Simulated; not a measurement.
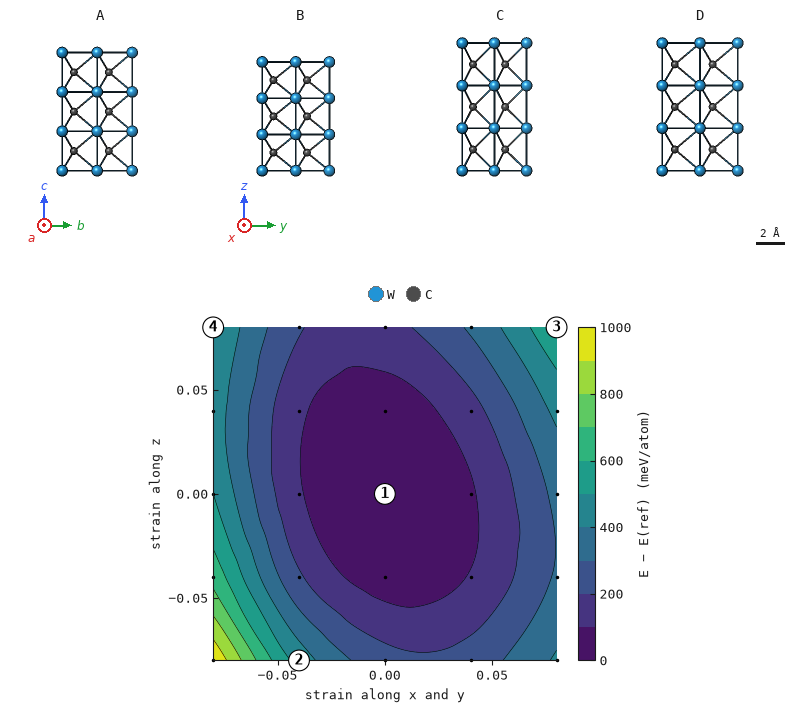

Energy scan for a crystal of WC (P-6m2), in which the cell is strained equally along x and y and separately along z, with the atoms kept at their fractional coordinates. x, y and z are the Cartesian axes of the input. The map is interpolated between the computed points (dots). The frames are shuffled; each belongs to one numbered point. The picture is a ball-and-stick view of the cell of the calculation, repeated 2 × 2 × 3 with one cell outlined, seen along the a axis.

Level of theory: DFT PBEsol, scalar-relativistic, plane waves, PAW. (plane-wave cutoff 420 eV; k-point mesh 24 × 24 × 22; occupations gaussian; smearing width 0.15 eV; no spin polarisation). Energies (free energies at the smearing named) are counted from the relaxed crystal.

Question: Which frame belongs to which numbered point?

Answer: Point 1 is frame A, at (0.000, 0.000) and 0 meV/atom; 2 is frame B, at (−0.040, −0.080) and 461 meV/atom; 3 is frame D, at (0.080, 0.080) and 589 meV/atom; 4 is frame C, at (−0.080, 0.080) and 496 meV/atom. In pairs of (strain along x and y; strain along z): the lowest computed point lies at (0.000, 0.000) (0 meV/atom), the highest at (−0.080, −0.080) (987 meV/atom). The valley is tilted: raising the in-plane strain is made harder by raising the strain along z. Over the ranges scanned the energy rises more along the first axis, the in-plane strain. The pressure runs from −57.5 GPa at (0.080, 0.080) to 171.6 GPa at (−0.080, −0.080).

Timing: 25 of the runs behind this (PBEsol single point; inputs of 2 atoms) took 7.6 to 22 s of wall time each (median 9.2 s), on 1 to 2 threads of Arm Neoverse V2 or Intel Xeon Platinum 8259CL (Skylake/Cascade Lake). Launch command of the longest: `dft run input.yaml --threads 1 --pin off --max-ram 2560MiB --backend cpu --events-out ev --progress --plain --runs-dir out`. The hosts were shared, and the program was a development build.
